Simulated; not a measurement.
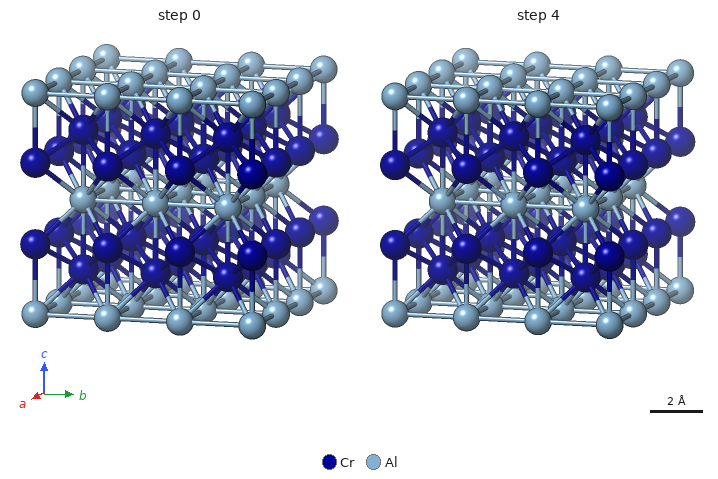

The structure of crystalline AlCr2 (set up in I4/mmm) before (left) and after (right) a relaxation, at one scale.

The picture is a ball-and-stick view of the conventional cell (2 times the calculation's cell), repeated 3 × 3 × 1 with one cell outlined, seen slightly off an axis. Lengths and directions refer to the drawn axes.

The run lets cell and atoms move.

Method: Kohn-Sham DFT of a periodic cell, PBEsol with D3(BJ), built-in PAW.

Input file:
```yaml
crystal:
  lattice:
    - [-1.465389668, 1.465389668, 4.3128422586]
    - [1.465389668, -1.465389668, 4.3128422586]
    - [1.465389668, 1.465389668, -4.3128422586]
  atoms:
    - { symbol: Cr, position: [0.68450727, 0.68450727, 0.0], spin: 3.0 }
    - { symbol: Cr, position: [0.31549273, 0.31549273, 0.0], spin: 3.0 }
    - { symbol: Al, position: [0.0, 0.0, 0.0] }
hamiltonian:
  xc: pbesol
  pseudopotentials: { kind: paw }
  dispersion: d3bj
magnetization:
  spin_polarized: true
kpoints:
  mp_grid: { grid: [13, 13, 13] }
scf:
  occupations: { method: fermi_dirac, width: 0.05 }
output:
  forces: true
  stress: true
relax:
  f_tol: 0.01
  max_steps: 40
  cell: { stress_tol: 0.05 }
```

Command:
```bash
dft run input.yaml --threads 2 --pin off --max-ram 5632MiB --backend cpu --events-out ev --progress --plain --runs-dir out
```

Describe what moved and what it gained.

Answer. After 3 accepted moves (4 points after the start) the energy has fallen by 37.7 meV per cell of the calculation. Largest force component: 0.15 eV/Å at the start, 0.0044 eV/Å at the end. The pressure goes from −8.01 to 0.00 GPa. The SCF was repeated once at an unchanged geometry on a basis and grid sized afresh for the cell, which shifted the energy by 0.6 meV per cell of the calculation at most. The atoms keep their places relative to the cell (all moves are under 0.005 Å). The drawn cell changes as follows: a = b 2.931 → 2.898 Å (−1.1 %), c 8.626 → 8.476 Å (−1.7 %); the volume changes by −3.9 %. Near-neighbour distances that change, for instance: Al–Cr 2.721 → 2.677 Å, Al–Cr 2.613 → 2.576 Å, Al–Al 2.931 → 2.898 Å, Cr–Cr 2.360 → 2.334 Å. The space group stays I4/mmm (No. 139). The program noted that the starting moments weren't kept. The run took 87 s on 2 threads of Intel(R) Xeon(R) Platinum 8259CL CPU @ 2.50GHz (Skylake/Cascade Lake), with other jobs on the host, peak memory 0.65 GiB.

Limits of the set-up: only the magnetic order of this start and cell was tried (total moment 0.0 μB per cell).
